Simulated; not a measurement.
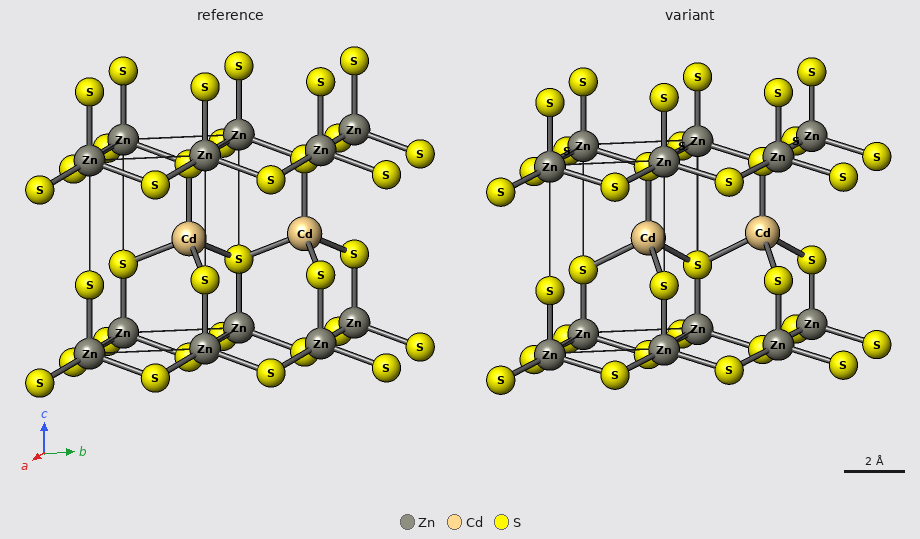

Left: a symmetric starting cell of ZnCdS2. Right: the same structure after one change, at the same scale. Style: ball-and-stick. Shown: the cell of the calculation, repeated 1 × 2 × 1 with one cell outlined, slightly off an axis.

These are results of DFT PBEsol, scalar-relativistic, plane waves, PAW, not measurements. Settings: plane-wave cutoff 420 eV; k-point mesh 9 × 9 × 4; occupations gaussian; smearing width 0.02 eV; no spin polarisation.

**What distinguishes the right structure from the left one?**

The cell is strained by −2.6 % along c and −1.1 % across it (volume −4.9 %) and atoms are displaced by up to 0.13 Å (root mean square over those that move 0.10 Å) relative to the cell: Cd 0.11 Å along +c, Zn 0.05 Å along −c. No relaxation follows. The starting cell wasn't computed here and needn't be at equilibrium, so pressure and forces aren't due to the change alone.

**How do the computed properties respond?**

The pressure is −0.4 GPa (not all of it need come from the change, since the unchanged cell can be under pressure at this level too). The principal stresses (compression positive) are 3.2 GPa along c and −2.2 GPa across it. The largest force is 1.8 eV/Å, on an S atom. The forces mostly point back along the displacements (cosine −0.90). Some distances before and after: S–Zn 2.353 → 2.204 Å, Cd–S 2.562 → 2.448 Å, Cd–S 2.523 → 2.595 Å, S–Zn 2.423 → 2.361 Å. The space group stays P3m1 (No. 156).

Timing: the PBEsol single point behind this (4 atoms in its input) took 9.2 s (wall time) on one thread (processor not recorded). Launch command: `dft run input.yaml --threads 1 --pin off --max-ram 1331MiB --backend cpu --events-out ev --progress --plain --runs-dir out`. The program was a development build.
